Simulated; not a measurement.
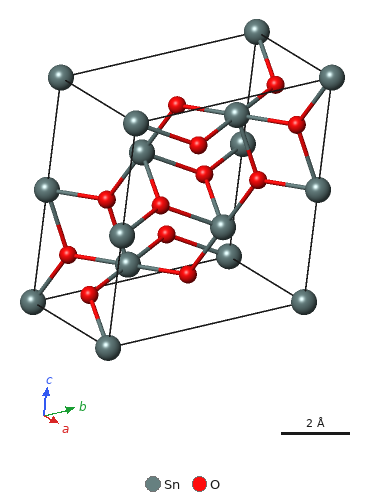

Starting frame of a dynamics run of an 18-atom cell of SnO2 (set up in Pnnm). The picture is a ball-and-stick view of the simulation cell, seen slightly off an axis. Bonds to atoms that aren't drawn are left out.

Computed with DFT PBEsol, scalar-relativistic, plane waves, PAW.

Input
```yaml
crystal:
  lattice:
    - [4.8510112781, 0.0, -3.2835462855]
    - [0.0, 4.9306233178, -3.2835462855]
    - [4.8510112781, 4.9306233178, 3.2835462855]
  atoms:
    - { symbol: Sn, position: [0.0, 0.0, 0.5] }
    - { symbol: Sn, position: [0.6666666667, 0.6666666667, 0.8333333333] }
    - { symbol: Sn, position: [0.3333333333, 0.3333333333, 0.1666666667] }
    - { symbol: Sn, position: [0.0, 0.0, 0.0] }
    - { symbol: Sn, position: [0.6666666667, 0.6666666667, 0.3333333333] }
    - { symbol: Sn, position: [0.3333333333, 0.3333333333, 0.6666666667] }
    - { symbol: O, position: [0.087556, 0.116743, 0.204299] }
    - { symbol: O, position: [0.7542226667, 0.7834096667, 0.5376323333] }
    - { symbol: O, position: [0.4208893333, 0.4500763333, 0.8709656667] }
    - { symbol: O, position: [0.301584, 0.688687, 0.490271] }
    - { symbol: O, position: [0.9682506667, 0.3553536667, 0.8236043333] }
    - { symbol: O, position: [0.6349173333, 0.0220203333, 0.1569376667] }
    - { symbol: O, position: [0.698416, 0.311313, 0.509729] }
    - { symbol: O, position: [0.3650826667, 0.9779796667, 0.8430623333] }
    - { symbol: O, position: [0.0317493333, 0.6446463333, 0.1763956667] }
    - { symbol: O, position: [0.2457773333, 0.2165903333, 0.4623676667] }
    - { symbol: O, position: [0.912444, 0.883257, 0.795701] }
    - { symbol: O, position: [0.5791106667, 0.5499236667, 0.1290343333] }
basis:
  ecutwfc: 420
kpoints:
  mp_grid: { grid: [2, 2, 2], shift: [0.5, 0.5, 0.5] }
hamiltonian:
  xc: pbesol
scf:
  occupations: { method: fermi_dirac, width: 0.1034 }
  lower_state_search: "off"
  convergence: { dr2_threshold: 1.0e-07 }
output:
  forces: true
  stress: true
md:
  timestep: 2.0
  n_steps: 42
  ensemble: nvt_langevin
  temperature: 1200.0
  initial_velocities: maxwell_boltzmann
  seed: 67346
  friction: 0.05
```

Command:
```bash
dft run input.yaml --threads 4 --pin off --max-ram 5120MiB --backend cpu --events-out ev --progress --plain --runs-dir out
```

Q: Predict how the run goes.

A: Over the second half the temperature averages 1132 K (spread ±127 K). The potential energy in the second half lies on average 106 meV per atom above the first frame. The mean pressure there is −8.7 GPa. Root-mean-square distances from the starting positions over the second half, with the common drift of all atoms taken out: O 0.19 Å, Sn 0.12 Å. The run lasts only 84 fs, too short to tell vibration from diffusion.

Along the run (each row but the first and the last is the mean over the interval that it begins):

| time (fs) | potential energy (meV/atom) | T (K) | p (GPa) |
| --- | --- | --- | --- |
| 0.0 | 0.0 | 1133 | -11.0 |
| 14.0 | 76.6 | 752 | -8.5 |
| 28.0 | 94.1 | 935 | -8.4 |
| 42.0 | 104.4 | 1245 | -8.8 |
| 56.0 | 122.0 | 1031 | -8.5 |
| 70.0 | 96.3 | 1116 | -8.7 |
| 84.0 | 81.8 | 1152 | -8.6 |

The paths of the atoms, magnified 2 times:

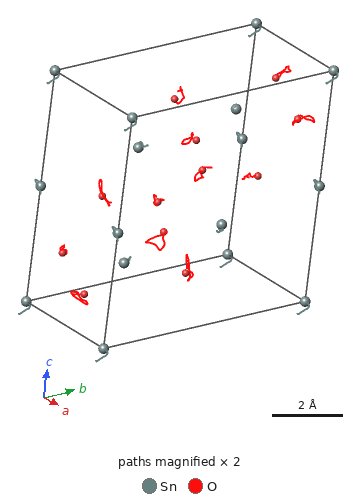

The PBEsol dynamics run behind this (18 atoms in its input) needed 2.3 min of wall time on 4 threads (processor not recorded). The program was a development build.
